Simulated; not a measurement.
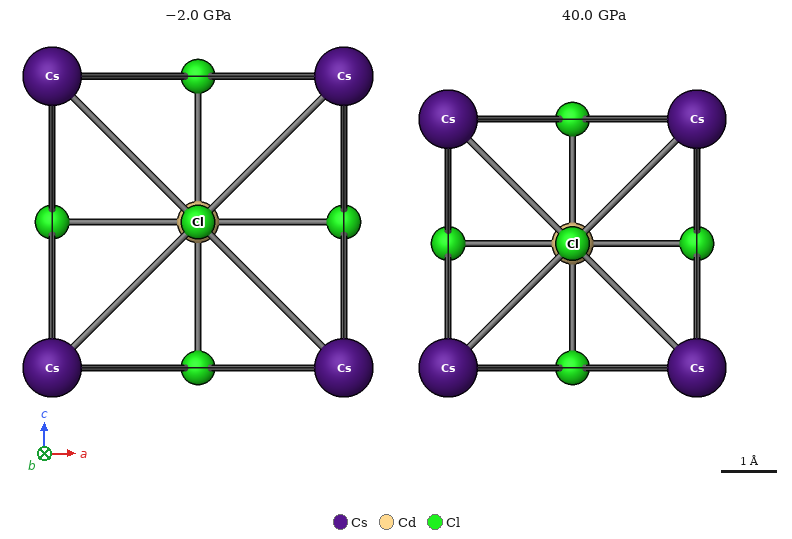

A crystal of CsCdCl₃ (set up in Pm-3m), relaxed (cell and atoms) at several target pressures. The picture shows the first and the last member. Style: ball-and-stick. Shown: the cell of the calculation, along the b axis.

Computed with an electronic-structure code: DFT r2SCAN, scalar-relativistic, plane waves, PAW. Settings: plane-wave cutoff 500 eV; k-point mesh 6 × 6 × 6; occupations gaussian; smearing width 0.02 eV; no spin polarisation; cell and atoms relaxed; force threshold 0.008 eV/Å.

| pressure (GPa) | volume (Å³/atom) | a (Å) | band gap (eV) |
| --- | --- | --- | --- |
| −2.0 | 31.008 | 5.372 | 2.35 |
| 0.0 | 29.062 | 5.257 | 2.48 |
| 2.0 | ? | ? | ? |
| 5.0 | 26.123 | 5.074 | 2.66 |
| 10.0 | 24.262 | 4.950 | 2.75 |
| 20.0 | 21.919 | 4.786 | 2.81 |
| 40.0 | 19.225 | 4.581 | 2.75 |

> One row is withheld. What does the calculation give there?

Murnaghan's form V = V₀(1 + B′P/B₀)^(−1/B′), with V₀ = 29.062 Å³ from the row at zero pressure, fits the other rows with B₀ = 36.6 GPa and B′ = 4.19 (largest miss 0.085 Å³). At 2.0 GPa it gives 29.062 × (1 + 4.19 × 2.0/36.6)^(−1/4.19) = 27.667 Å³ per atom. The calculation gives 27.656 Å³/atom (a = 5.171 Å). The estimate is 0.011 Å³/atom too high. For the gap a parabola through the rows −2.0, 0.0, 5.0 gives 2.58 eV, and the calculation 2.57 eV (semilocal gaps, lower than measured ones as a rule). From the first member to the last: Cl–Cs 3.799 → 3.239 Å, Cd–Cl 2.686 → 2.290 Å.

The whole series:

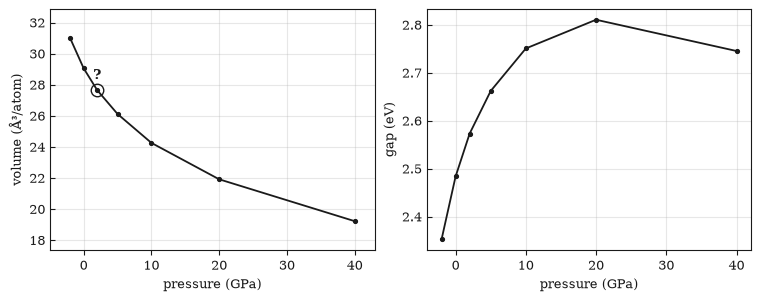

Whether another phase lies lower wasn't checked.

Cost: 7 of the runs behind this (inputs of 5 atoms) took 33 to 52 s of wall time each (median 41 s), on one thread of Arm Neoverse V1. Among them: r2SCAN cell relaxation, 33 s. Launch command: `dft run input.yaml --threads 1 --pin off --max-ram 2560MiB --backend cpu --events-out ev --progress --plain --runs-dir out`. The hosts were shared with other jobs. The program was a development build.
